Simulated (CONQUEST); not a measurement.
**Density-of-states run of RbCl**

System: RbCl (4 atoms in the cell).
Method: Kohn-Sham DFT of a periodic cell, PBE, PseudoDojo NC PBE, no spin polarisation (CONQUEST 1.3).

The structure derives from an entry of the Crystallography Open Database. It belongs to a series of runs on one base structure; here: atoms moved at random by about 0.05 A.

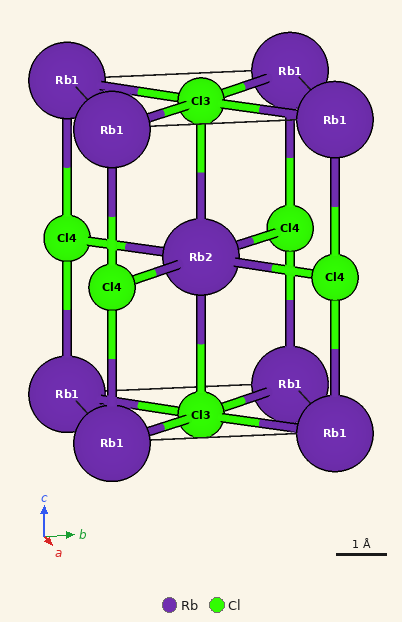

The structure (ball-and-stick view of the cell of the calculation, seen slightly off an axis; atoms are numbered from 1 in the order of the input).

Key numbers:

- outcome: converged
- space group (tolerance 0.01 Å): Cm (8)
- electrons treated: 32
- free energy: −2373.3152 eV
- Fermi energy of the self-consistent step: −5.062 eV
- gap on the k-point mesh: 5.09 eV
- hardware: 1 thread of Intel Xeon (Granite Rapids), 192 GiB of memory available, shared host
- wall time: 32 s
- peak memory: 0.74 GiB

Remarks:

Points of doubt noted for this run: output prints bohr positions as angstrom.

Input:
```
IO.Title RbCl
IO.Coordinates coords.dat
IO.FractionalAtomicCoords T
IO.Iprint 2
IO.Iprint_init 1
General.NumberOfSpecies 2
General.PseudopotentialType hamann
General.DistanceUnits A
AtomMove.TypeOfRun static
AtomMove.FullStress T
Grid.GridCutoff 100
DM.SolutionMethod diagon
Diag.MPMesh T
Diag.GammaCentred T
Diag.MPMeshX 4
Diag.MPMeshY 4
Diag.MPMeshZ 3
Diag.kT 0.00367493
minE.SCTolerance 1e-6
SC.MaxIters 100
IO.AtomChargeOutput T
IO.writeDOS T
IO.write_proj_DOS T
%block ChemicalSpeciesLabel
1 85.470 Rb
2 35.450 Cl
%endblock
```

Command:
```bash
Conquest, then PostProcessCQ with the Process lines added to Conquest_input
```

Output:
```
Simulation cell dimensions:     4.6301 A  x     4.6301 A  x     6.5480 A

      Atomic coordinates (A )
         Atom         X         Y         Z  Species
            1    0.0100    8.6893   12.3135        1
            2    4.3848    4.3144    6.1265        1
            3    4.3523    4.3239   12.2688        2
            4    8.7271    8.6987    6.0818        2

         Monkhorst-Pack mesh:   4 x   4 x   3 gamma-centred
        This calculation includes non-local pseudopotentials,
         with a maximum core radius of     11.82540768

    Job title: RbCl
    Job to be run: static calculation

    Ground state search:
      Support functions represented with PAO basis
      1:1 PAO to SF mapping
      Non-spin-polarised electrons
      Solving for the K matrix using diagonalisation
      Using Fermi-Dirac smearing

    Integration grid size:     40 x   40 x   60

    Integration grid spacing:  0.116 A  x 0.116 A  x 0.109 A

    Number of species:  2
    --------------------------------------------------------
    |   #  mass (au)  Charge (e)  SF Rad (A )  NSF  Label  |
    --------------------------------------------------------
    |   1     85.470       9.000        6.482   14  Rb     |
    |   2     35.450       7.000        3.125   13  Cl     |
    --------------------------------------------------------
          SCF tolerance:                 0.00000100
          SCF iterations:               100

    The functional used will be GGA PBE96

           radial cut-off to be used is taken to be max PAO cut-off radius for this species:   11.825408

           greatest ang. mom. for making density from PAOs:  2

           radial cut-off to be used is taken to be max PAO cut-off radius for this species:    5.590663

           greatest ang. mom. for making density from PAOs:  2
    Minimum blocs/proc is     1500. Maximum blocs/proc is     1500
    set_atom_dens: In set_atomic_density, electrons :      32.000000000000
 matrix_size & matrix_size_padH =           54          54

    Screened ion int: energy:     -63.549482229470 Ha

    new_SC_potl: Starting.  Tolerance:  0.10000E-05

    PulayMixSC: Starting Pulay mixing, A_up =  0.500 A_dn =  0.500
    PulayMixSC: Spin non-polarised calculation.
          Harris-Foulkes Energy            :       -87.234383190147327 Ha
          (TS=0 as O(N) or entropic contribution is negligible)
          DFT Total Energy                 :       -87.196453763264032 Ha
          Total number of electrons        :        32.000000000000483
    PulayMixSC: Pulay iteration     1 residual:              0.19851E-02
          Harris-Foulkes Energy            :       -87.216884942661466 Ha
          (TS=0 as O(N) or entropic contribution is negligible)
          DFT Total Energy                 :       -87.217413698695580 Ha
          Total number of electrons        :        31.999997052164463
    PulayMixSC: Pulay iteration     2 residual:              0.88968E-03
          Harris-Foulkes Energy            :       -87.217272675483116 Ha
          (TS=0 as O(N) or entropic contribution is negligible)
          DFT Total Energy                 :       -87.217684105457892 Ha
          Total number of electrons        :        31.999993045012349
    PulayMixSC: Pulay iteration     3 residual:              0.46259E-03
          Harris-Foulkes Energy            :       -87.217725930959475 Ha
          (TS=0 as O(N) or entropic contribution is negligible)
          DFT Total Energy                 :       -87.217723512362852 Ha
          Total number of electrons        :        31.999988782967794
    PulayMixSC: Pulay iteration     4 residual:              0.32694E-04
          Harris-Foulkes Energy            :       -87.217724535909170 Ha
          (TS=0 as O(N) or entropic contribution is negligible)
          DFT Total Energy                 :       -87.217724536886422 Ha
          Total number of electrons        :        31.999989404761699
    PulayMixSC: Pulay iteration     5 residual:              0.15668E-05
          Harris-Foulkes Energy            :       -87.217724540981379 Ha
          (TS=0 as O(N) or entropic contribution is negligible)
          DFT Total Energy                 :       -87.217724539286593 Ha
          Total number of electrons        :        31.999989571318675
    PulayMixSC: Pulay iteration     6 residual:              0.81144E-06
    PulayMixSC: Reached SCF tolerance of  0.81144E-06 after      6 iterations
      | Number of electrons      =        31.999990
      |* band energy as 2Tr[K.H] =       -18.687120403351638 Ha
      |  screened ion-ion energy =       -63.549482229469760 Ha
      |  Ha correction           =        -0.266569342418580 Ha
      |  XC correction           =        -4.714557412604893 Ha
      |* Harris-Foulkes energy   =       -87.217724540981379 Ha
      |* DFT total energy        =       -87.217724539286593 Ha
      |  estimated accuracy      =        -0.000000001694787 Ha
    get_E_and_F: Change in energy during last step of electronic optimisation: -0.50722E-08

    BIBLIOGRAPHY: Please consider citing the following references in the conquest.bib file

    CONQUEST:         Bowler2002pt, Miyazaki2004, Nakata2020
    Basis:            Bowler2019
    DM:               Bowler:2006xr
    Pseudopotentials: Hamann2013, Bowler2019
    XC functional:    Perdew1996
```

File coords.dat:
```
    4.6301352030     0.0000000000     0.0000000000
    0.0000000000     4.6301352030     0.0000000000
    0.0000000000     0.0000000000     6.5480000000
4
  0.0011390000   0.9930970000   0.9951170000 1 T T T
  0.5011390000   0.4930970000   0.4951170000 1 T T T
  0.4974220000   0.4941740000   0.9915020000 2 T T T
  0.9974220000   0.9941740000   0.4915020000 2 T T T
```

File PostProcessCQ.log:
```
CONQUEST charge density conversion and STM image simulation

D. R. Bowler (UCL) and A. Nakata (NIMS)

  Creating projected density of states (pDOS); also generating DOS

  Calculating density of states (DOS)
    Reading k-points from eigenvalues file, not setting from input file
    Fermi level:     -0.18602 Ha   (=    -5.062 eV)
  Reading bands between   -0.100E+13Ha and    0.100E+13Ha
  Bands     1 to    54 were written out by CONQUEST
  DOS lower limit set by user:     -0.63600 Ha
  DOS upper limit set by user:      0.16400 Ha
  Sigma set by user:     0.002000 Ha
  Dividing DOS into   301 bins of width     0.002720 Ha
 iDOS_low is    3.9999999988000061
  DOS between      -0.644 Ha and Ef integrates to       24.000 electrons
  DOS between      -0.644 Ha and       0.172 Ha integrates to       50.453 electrons

  Calculating projected density of states (DOS)
    Resolving in l
    Producing pDOS for all atoms in cell
  Opening block file: hilbert_make_blk.dat
  Original run on        1 processors
  Results of integrating pDOS between      -0.644 and       0.172 Ha (electrons per atom).
       Atom       Total        l=0        l=1        l=2
          1       6.444      0.081      6.050      0.312
          2       6.444      0.081      6.050      0.312
          3       5.556      0.042      5.505      0.010
          4       5.556      0.042      5.505      0.010
  Integrated pDOS:      24.000 electrons
```

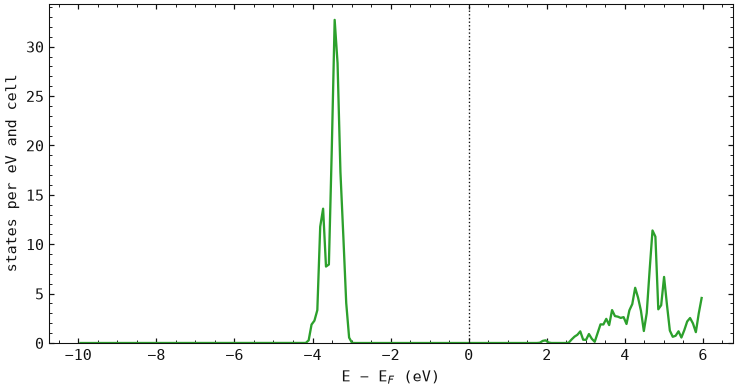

Density of states from the levels on the mesh of the run, whose fine structure reflects that mesh, with energies from the Fermi level of the run. At the top of the window the curve may fall because the computed bands end.

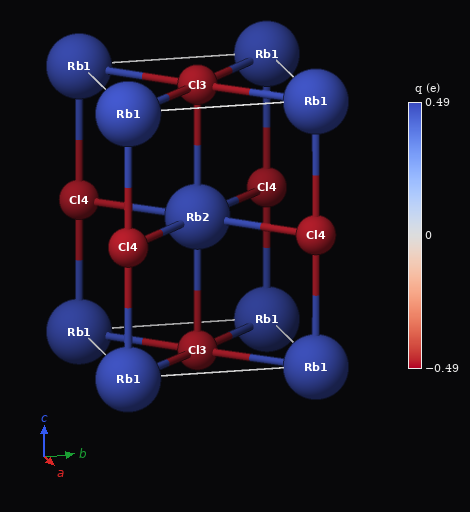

Mulliken charges, as the colour of each atom (ball-and-stick view of the cell of the calculation, seen slightly off an axis; atoms are numbered from 1 in the order of the input). By element: Rb +0.47 and Cl −0.47 e.
